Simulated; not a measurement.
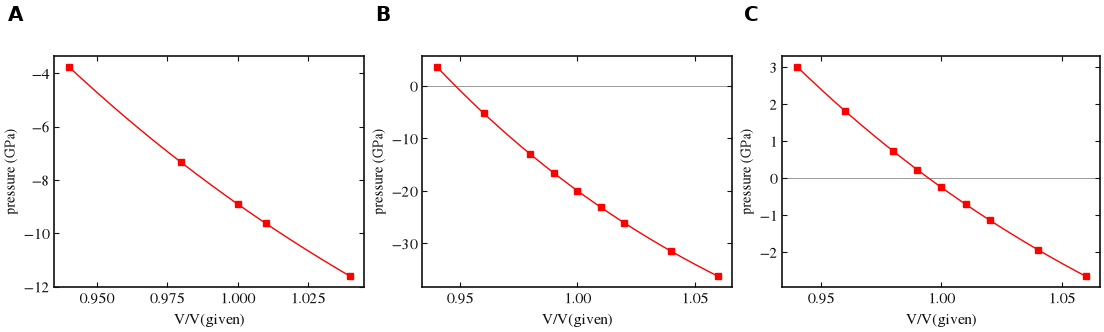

Each panel shows the pressure against V/V(given) for one of these solids: Hf, Im-3m (No. 229), 23.5 Å³/atom; MgSe, P6_3mc (No. 186), 26.3 Å³/atom; Os, Fm-3m (No. 225), 14.7 Å³/atom.

Method: periodic Kohn-Sham DFT of a crystal at fixed atoms, scaled to the stated factor times the given cell; pressure positive in compression, energy less spherical unpolarised free atoms. Level: PBEsol.

Q: Which panel belongs to which solid?

A: A is Hf (pressure from −11.619 GPa to −3.748 GPa); B is Os (pressure from −36.3 GPa to 3.7 GPa); C is MgSe (pressure from −2.656 GPa to 3.011 GPa).

For Hf, limits of the calculation: PAW files made with PBE; no spin-orbit coupling on heavy atoms; the volumes run don't bracket the minimum of the energy, so any equilibrium value is extrapolated.

For MgSe, limits of the calculation: PAW files made with PBE; the atomic fractions, and in a volume scan the shape, are frozen while scaling, which makes layered, chain and framework solids too stiff.

For Os, limits of the calculation: PAW files made with PBE; cell far from its zero-pressure volume; no spin-orbit coupling on heavy atoms.

Run times: 22 timed runs behind this took 2.1 to 58 s of wall time each (median 5.3 s), on one thread of Arm Neoverse V1 or Arm Neoverse V2. Launch command of the longest: `dft run input.yaml --threads 1 --pin off --max-ram 6144MiB --backend cpu --events-out ev --progress --plain --runs-dir out`. The hosts were shared, and the program was a development build.
